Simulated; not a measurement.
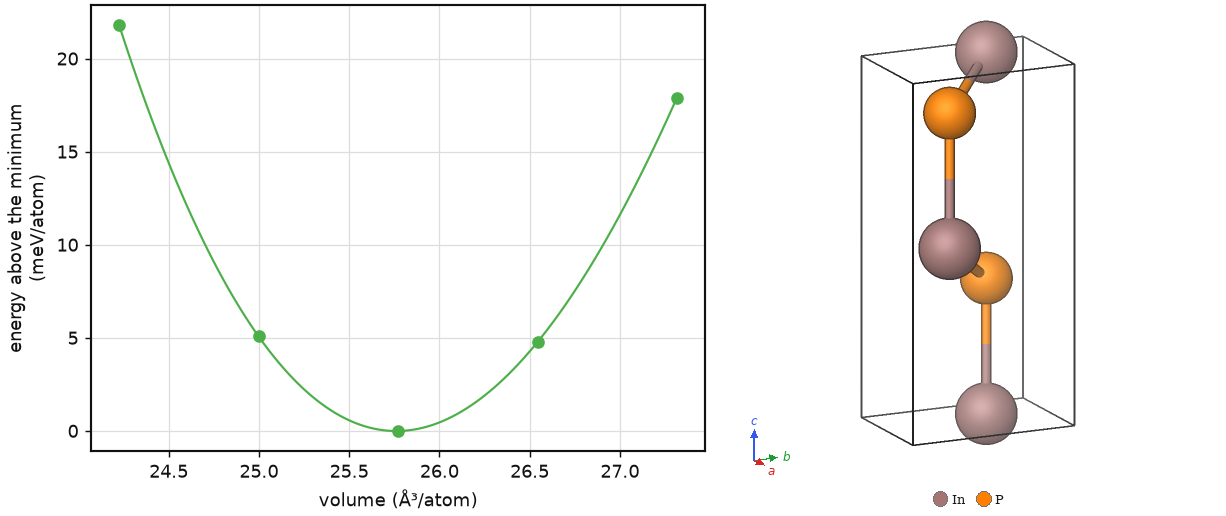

The figure shows the energy above the minimum against volume for InP, space group P6_3mc (No. 186). The conventional cell is drawn beside the plot.

Structure:
```
CELL_PARAMETERS angstrom
4.17041 0.00000 0.00000
-2.08520 3.61168 0.00000
0.00000 0.00000 6.84400
ATOMIC_POSITIONS crystal
In 0.66667 0.33333 0.50023
In 0.33333 0.66667 0.00023
P 0.66667 0.33333 0.87477
P 0.33333 0.66667 0.37477
```

How it was computed, with an electronic-structure code: third-order Birch-Murnaghan fit to density functional energies at scaled volumes of the given relaxed cell, shape and atoms relaxed at each volume (as far as symmetry leaves them free); energies count from the fitted minimum; plane waves with PAW datasets, Γ-centred k mesh. Level: r2SCAN, no spin polarisation.

wave cutoff 500 eV; k mesh 6×6×4; occupations Gaussian; smearing width 0.02 eV.

Q: Give the fitted equation-of-state parameters.

A: A third-order Birch–Murnaghan fit gives V0 = 25.76 Å³/atom, B0 = 68.1 GPa and B′ = 4.5.

Timing: 5 of the runs behind this (inputs of 4 atoms) needed 52 to 93 s of wall time each (median 72 s), on one thread of AMD EPYC 7571 or Intel Xeon at 2.5 GHz (Skylake/Cascade Lake). The hosts were shared, and the program was a development build.
